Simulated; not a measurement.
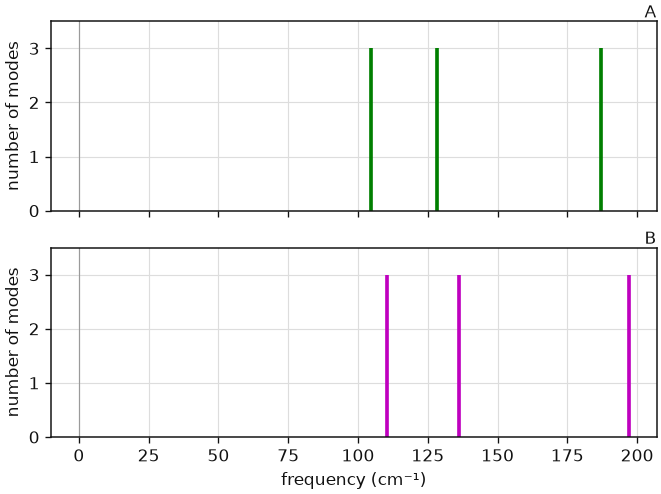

The figure compares two calculations of the zone-centre optical phonon frequencies (the three acoustic modes are left out). The first is for ZnPt₃, space group Pm-3m (No. 221).

Structure:
```yaml
crystal:
  lattice:
    - [3.87727, 0.00000, 0.00000]
    - [0.00000, 3.87727, 0.00000]
    - [0.00000, 0.00000, 3.87727]
  atoms:
    - { symbol: Zn, position: [0.00000, 0.00000, 0.00000] }
    - { symbol: Pt, position: [0.00000, 0.50000, 0.50000] }
    - { symbol: Pt, position: [0.50000, 0.00000, 0.50000] }
    - { symbol: Pt, position: [0.50000, 0.50000, 0.00000] }
```

Calculation: harmonic phonon frequencies at the zone centre with atoms at rest in the given cell, without the long-range term of polar modes, the three translations left out, imaginary frequencies are negative; plane waves with PAW datasets, Γ-centred k mesh. Level: PBEsol, no spin polarisation.

- wave cutoff: 420 eV
- k mesh: 12×12×12
- occupations: Fermi–Dirac
- smearing width: 0.15 eV
- pressure: 0 GPa
- phonon method: linear response

In the second, the cell is expanded by 2.0 % in volume, to 14.86 Å³/atom.

### Which of A and B is the second calculation, and what did the change do?

A. The highest mode falls from 197.1 to 186.9 cm⁻¹ (−5.2 %) and the lowest optical mode falls from 110.3 to 104.6 cm⁻¹ (−5.2 %). The shift of the highest mode amounts to a Grüneisen parameter of 2.68.

For both, limits of the calculation: metal sensitive to the k mesh.

Time and hardware: of two timed runs behind this (PBEsol phonon), the shorter needed 11 min of wall time and the longer 14 min, on one thread of Arm Neoverse N1 or Arm Neoverse V1. Launch command: `dft run input.yaml --threads 1 --pin off --max-ram 3072MiB --backend cpu --events-out ev --progress --plain --runs-dir out`. The hosts were shared, and the program was a development build.
